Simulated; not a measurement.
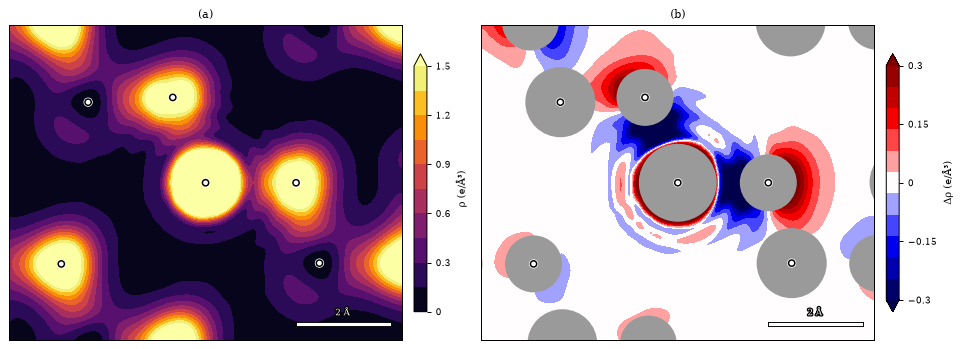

A point defect in SiC, in a 48-site supercell (relaxed): (a) valence pseudo-density and (b) its difference from the perfect crystal, on a plane through the defect site (centre) and two of its neighbours; periodic copies of the defect may show near the edges. Circles mark nuclei; grey discs cover the cores in (b).

Host space group Cmc2_1; k mesh 2×2×2, Gaussian smearing of 0.05 eV; spin-polarised. Periodic copies of the defect are only 6.2 Å apart, so its states may overlap. The defect started at one place with small seeded moments; other sites and spin states weren't tried.

These are results of an electronic-structure code, DFT PBE, scalar-relativistic, plane waves, PAW, not measurements.

> Which defect is it: a silicon vacancy, Cu on a silicon site or a carbon vacancy?

Cu on a silicon site: the site holds an atom whose density differs from that of its host twins. Counted by group (filled d shells left out), the cell holds 3 valence electrons fewer than the perfect one, and a moment of 0.5 μB.

Time and hardware: 3 timed runs behind this (inputs of 48 atoms) took 5.5 s to 3.7 min of wall time each, on 4 threads of Arm Neoverse V1. Launch command: `dft run input.yaml --threads 4 --pin off --max-ram 10240MiB --backend cpu --events-out ev --progress --plain --runs-dir out`. The machines were shared, and the program was a development build.
